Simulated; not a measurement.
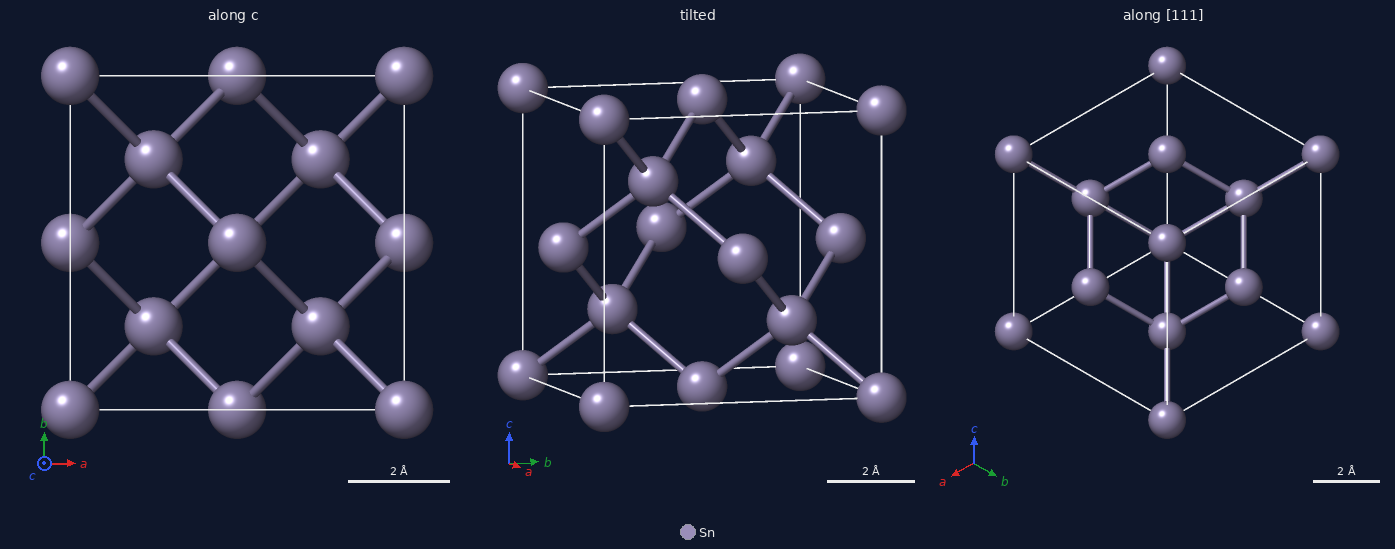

Drawn in the ball-and-stick manner and seen along the c axis, slightly off an axis and along [111]. One conventional unit cell is outlined, and atoms on its boundary appear in each equivalent place.

Lattice: a = 6.66 Å, b = 6.66 Å, c = 6.66 Å, α = 90.00°, β = 90.00°, γ = 90.00°.

Pairs joined by sticks: Sn–Sn up to 3.23 Å (cut-off distances).

How many atoms does the box hold, once sharing is allowed for?

Answer. 8 (tin), counting shared atoms by their share.

Identify the Bravais lattice.

Answer. Face-centred cubic.

What is the Hermann-Mauguin symbol of the space group?

Answer. Fd-3m (No. 227), with Sn on 8a.

Identify the structure type.

Answer. Diamond.

To which atoms is each Sn bonded?

Answer. Each Sn has four Sn in a tetrahedral arrangement at about 2.9 Å.

Does the bonding give isolated units, chains, sheets or a framework?

Answer. The bonds build a three-dimensional framework.

Its origin is a structure as deposited in the Crystallography Open Database. Earlier steps of the study may have refined or changed the cell and positions. The program was used for an electronic-structure calculation on it.

The PBE phonon run behind this needed 30 s of wall time on one thread of Intel Xeon Platinum 8488C (Sapphire Rapids), with a peak memory of 0.99 GiB. Launch command: `dft run input.yaml --threads 1 --pin off --max-ram 3072MiB --backend cpu --events-out ev --progress --plain --runs-dir out`. The host was shared with other jobs. The program was a development build.
